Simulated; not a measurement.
System: AgRhO2.

```yaml
crystal:
  lattice:
    - [3.07447, 0.00000, 0.00000]
    - [-1.53724, 2.66257, 0.00000]
    - [0.00000, 0.00000, 18.68627]
  atoms:
    - { symbol: Ag, position: [0.00000, 0.00000, 0.00000] }
    - { symbol: Ag, position: [0.66667, 0.33333, 0.33333] }
    - { symbol: Ag, position: [0.33333, 0.66667, 0.66667] }
    - { symbol: Rh, position: [0.33333, 0.66667, 0.16667] }
    - { symbol: Rh, position: [0.00000, 0.00000, 0.50000] }
    - { symbol: Rh, position: [0.66667, 0.33333, 0.83333] }
    - { symbol: O, position: [0.66667, 0.33333, 0.22075] }
    - { symbol: O, position: [0.33333, 0.66667, 0.55409] }
    - { symbol: O, position: [0.00000, 0.00000, 0.88742] }
    - { symbol: O, position: [0.00000, 0.00000, 0.11258] }
    - { symbol: O, position: [0.66667, 0.33333, 0.44591] }
    - { symbol: O, position: [0.33333, 0.66667, 0.77925] }
```

Space group R-3m; a structure from a database of computed crystals, not necessarily the ambient phase; started from the database structure prototype, which need not be the ambient phase; not relaxed (largest force 0.3 eV/Å); computed pressure about −9 GPa in this cell; computed without spin polarisation.

Method: DFT, LDA, plane waves, PAW.

**What can the converged valence pseudo-density and electron localisation function tell about the bonding?**

Ag–O (2.10 Å): the density is about 0.63 e/Å³ at the midpoint; the ELF peaks at about 0.85 in the valence shell of O, 0.6 Å from its nucleus, and drops to about 0.15 between the two atoms; no localised pair shows between them.

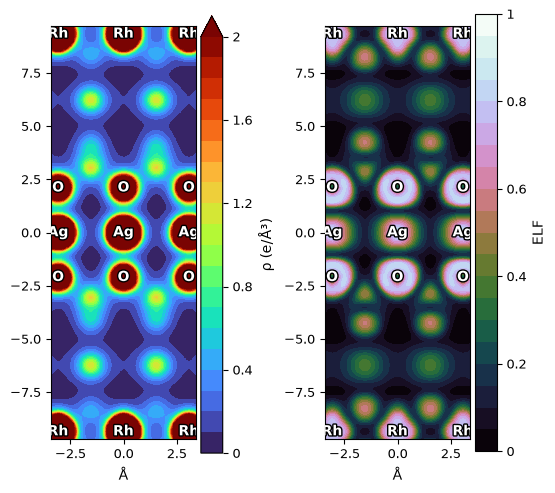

Computed valence pseudo-density and electron localisation function on the (010) plane of the conventional cell, in this order. Atoms just off the plane (Ag, 0.9 Å away, Rh, 0.9 Å away and O, 0.9 Å away) can leave unmarked features too.

Cost: the LDA single point behind this (4 atoms in its input) needed 6.3 s (wall time) on 2 threads of Arm Neoverse V1, with a peak memory of 0.41 GiB. Command: `dft run input.yaml --threads 2 --pin off --max-ram 2211MiB --backend cpu --events-out ev --progress --plain --runs-dir out`. The host was shared, so the time is rough. The program was a development build.
